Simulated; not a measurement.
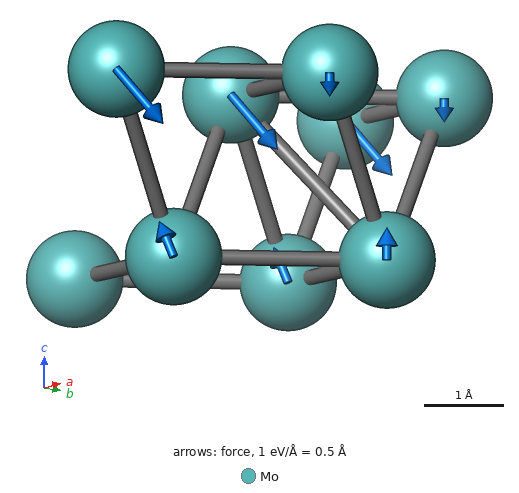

Starting geometry of a slab of composition Mo (cut from the Im-3m phase) with the computed forces as blue arrows. The picture is a ball-and-stick view of the atoms within 4.2 Å of the atom that moves most (axes of the 1 × 2 repeat of the cell, outlined in the plane, without the vacuum (origin shifted)), seen from a free direction.

Case: stripe over 3 of 6 cells, two steps. 12 atoms are held fixed.

Theory: DFT PBE, scalar-relativistic, plane waves, PAW. Settings: plane-wave cutoff 420 eV; k-point mesh 3 × 16 × 1; occupations gaussian; smearing width 0.1 eV; no spin polarisation; dipole correction; atoms relaxed in a fixed cell; force threshold 0.02 eV/Å; at most 45 steps.

**What follows when this structure is relaxed?**

It isn't relaxed: the largest force vector, on Mo atoms, is 2.01 eV/Å. The final displacements follow the starting forces only in part (cosine between the two patterns 0.81). After 5 geometry steps the energy has fallen by 0.653 eV per cell of the calculation. Largest force component left free by the constraints: 1.5 eV/Å at the start, 0.0062 eV/Å at the end. The largest moves, 0.27 Å, are those of Mo atoms. The cell stays as it was. Near-neighbour distances that change, for instance: Mo–Mo 3.160 → 2.935 Å, Mo–Mo 2.737 → 2.574 Å, Mo–Mo 2.737 → 2.602 Å, Mo–Mo 2.737 → 2.759 Å. Among the angles between lasting bonds that change: Mo–Mo–Mo 109.5° → 118.3°, Mo–Mo–Mo 70.5° → 75.7°, Mo–Mo–Mo 70.5° → 74.8°. The run took 9.6 min on 4 threads of Intel(R) Xeon(R) 6975P-C (Granite Rapids), on a shared host, peak memory 5.8 GiB.
